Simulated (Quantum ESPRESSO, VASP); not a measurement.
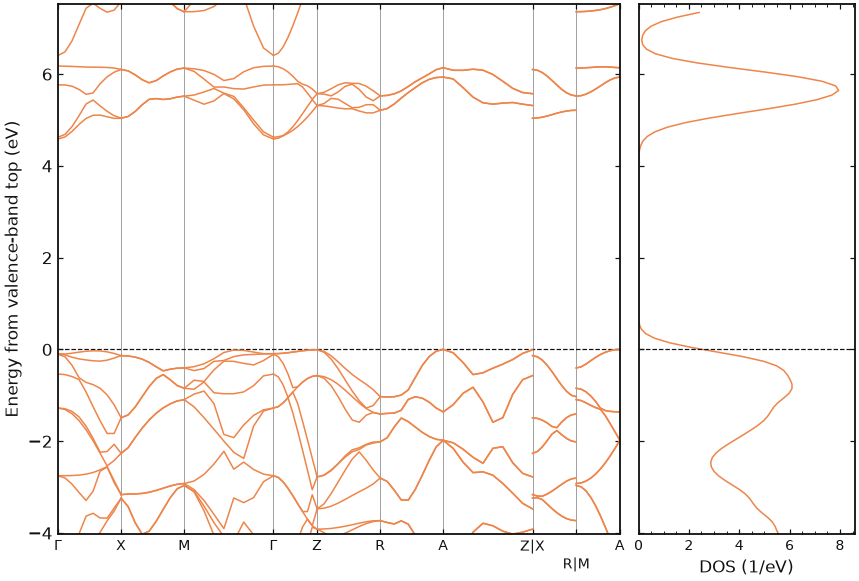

Band structure and density of states. Energies are counted from the top of the valence band. The DOS curve is built from the levels of the k mesh with Gaussians 0.55 eV wide, which also blur the band edges; ripples of that width can come from the mesh.

Question: Which of these calculations gave it?
A. HfO2, space group P4_2/nmc (No. 137), 6 atoms in the cell (a = 3.551 Å, c = 5.128 Å (tetragonal axes)); PBEsol
B. fluorite-type NiSi2, space group Fm-3m (No. 225), 3 atoms in the primitive cell (cubic a = 5.406 Å); PBEsol
C. wurtzite InP, space group P6_3mc, 4 atoms in the cell (a = 4.168 Å, c = 6.840 Å (hexagonal axes)); r2SCAN
D. hcp Lu, space group P6_3/mmc (No. 194), 2 atoms in the cell, volume scaled by a factor 1.08 (a = 3.594 Å, c = 5.695 Å (hexagonal axes)); PBE

Answer: A. The bands leave a gap. The gap along this path is 4.58 eV and indirect, from the valence-band top at A to the conduction-band bottom at Γ; the smallest direct gap is 4.68 eV, at Γ. At Z the top valence band lies only 0.01 eV lower. Two bands meet at the valence-band top at A: it is doubly degenerate (spin aside). The top valence band spans 1.0 eV and the lowest conduction band 1.3 eV. A primitive tetragonal lattice: the path Γ–X–M–Γ–Z–R–A–Z|X–R|M–A runs through the special points of its Brillouin zone.

Computed with VASP 6.6.1: PBEsol, VASP PAW PBE potentials, release 64 (Hf_pv, O), no spin polarisation, no spin-orbit coupling, 8×8×6 k mesh, 520 eV cutoff, Gaussian smearing of 0.02 eV.

The PAW data sets were made with another functional. Spin-orbit coupling is left out, which matters for Hf. LDA, GGA and most meta-GGA functionals understate gaps. The usual form of HfO2 is monoclinic.

Wall times: r2SCAN band structure in Quantum ESPRESSO (4 atoms), 13 min on 2 MPI ranks. Between them, the runs used 1 to 2 MPI ranks of various AMD EPYC, Arm Neoverse and Intel Xeon processors. The times give a sense of scale, and aren't a controlled comparison. The hosts were shared, so the times are rough.
